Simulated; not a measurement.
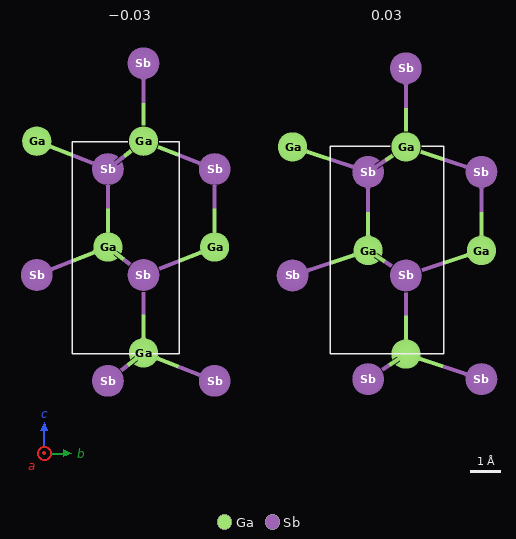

Crystalline GaSb (set up in P6_3mc), under biaxial strain in the a–b plane (c and atoms relaxed), with energies (extrapolated to zero smearing) counted from the relaxed crystal, which is the row at zero. The picture shows the first and the last member. A ball-and-stick model of the cell of the calculation, seen along the a axis.

Computed with an electronic-structure code: DFT PBE, scalar-relativistic, plane waves, PAW. Set-up: plane-wave cutoff 420 eV; k-point mesh 12 × 12 × 8; occupations gaussian; smearing width 0.1 eV; no spin polarisation; force threshold 0.008 eV/Å.

```json
{"strain": "−0.03", "energy (meV/atom)": "19.44", "a (Å)": "4.248", "c (Å)": "7.300"}
{"strain": "−0.02", "energy (meV/atom)": "?", "a (Å)": "?", "c (Å)": "?"}
{"strain": "−0.01", "energy (meV/atom)": "1.97", "a (Å)": "4.336", "c (Å)": "7.244"}
{"strain": "0.0", "energy (meV/atom)": "0.00", "a (Å)": "4.380", "c (Å)": "7.216"}
{"strain": "0.01", "energy (meV/atom)": "2.09", "a (Å)": "4.424", "c (Å)": "7.192"}
{"strain": "0.02", "energy (meV/atom)": "7.87", "a (Å)": "4.467", "c (Å)": "7.167"}
{"strain": "0.03", "energy (meV/atom)": "17.05", "a (Å)": "4.511", "c (Å)": "7.145"}
```

**Fill in the missing row.**

A parabola through three neighbouring rows (−0.03, −0.01, 0.0) gives, with Lagrange weights, (0.3333)(19.44) + (1.0000)(1.97) + (−0.3333)(0.00) = 8.45 meV/atom. The calculation gives 8.35 meV/atom (a = 4.292 Å, c = 7.270 Å). The estimate is 0.10 meV/atom too high. From the first member to the last: Ga–Sb 2.635 → 2.743 Å, Ga–Sb 2.687 → 2.711 Å.

The whole series:

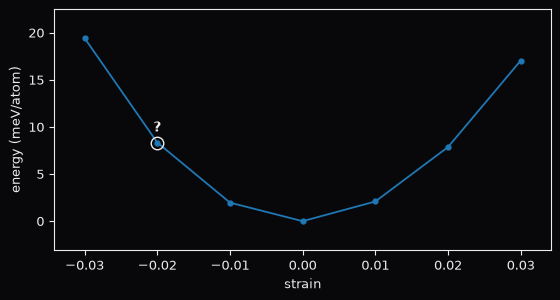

Wall time of the runs with 4 atoms in the input, where recorded: PBE single point, 40 s on one thread of Arm Neoverse V2; PBE cell relaxation (6 runs), 2.6 to 4.2 min each on one thread of Arm Neoverse V1. Launch command: `dft run input.yaml --threads 1 --pin off --max-ram 2560MiB --backend cpu --events-out ev --progress --plain --runs-dir out`. This isn't a like-for-like benchmark. The hosts were shared, so the times are rough. The program was a development build.
